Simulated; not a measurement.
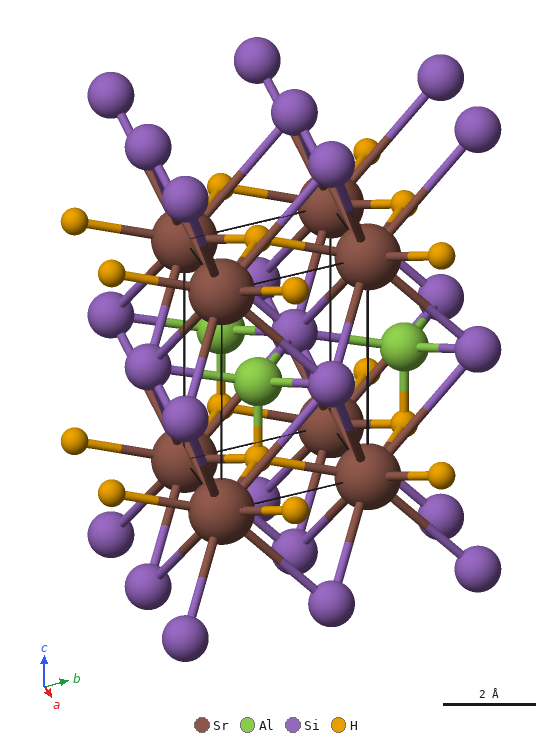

Drawn in the ball-and-stick manner and seen slightly off an axis. Lines trace the edges of the conventional unit cell. Atoms just outside the outline that bond to atoms inside are added.

SrAlSiH, space group P3m1 (No. 156), a = 4.219 Å, b = 4.219 Å, c = 4.967 Å, α = 90.00°, β = 90.00°, γ = 120.00°. Source of the structure: a structure listed in the Materials Project. Earlier steps of the study may have refined or changed the cell and positions. It went into a calculation with the program.

This one geometry was computed with an electronic-structure code (DFT, plane waves, PAW) at three levels of theory: PBE, HSE06 and r2SCAN. It was relaxed beforehand with r2SCAN.

**How does the band gap change with the level of theory?**

PBE: a gap of 0.67 eV, indirect; r2SCAN: a gap of 0.89 eV, indirect; HSE06: a gap of 1.13 eV, indirect.

**Collect the results in a table.**

| level | cutoff (eV) | k-mesh of the run's cell | gap (eV) | pressure (GPa) |
| --- | --- | --- | --- | --- |
| PBE | 420 | 12×12×6 | 0.67 | 0.4 |
| HSE06 | 420 | 6×6×4 | 1.13 | -0.2 |
| r2SCAN | 500 | 12×12×6 | 0.89 | 0.0 |

Gaps are taken on the k-mesh, the band path or extra points of each run.

Wall time of the runs with 4 atoms in the input: PBE single point, 2.2 s; r2SCAN single point, 5.4 s; HSE06 single point, 43 s. They ran on 4 threads of AMD EPYC 9B14 (Zen 4). This isn't a like-for-like benchmark. The hosts were shared, so the times are rough. The program was a development build.
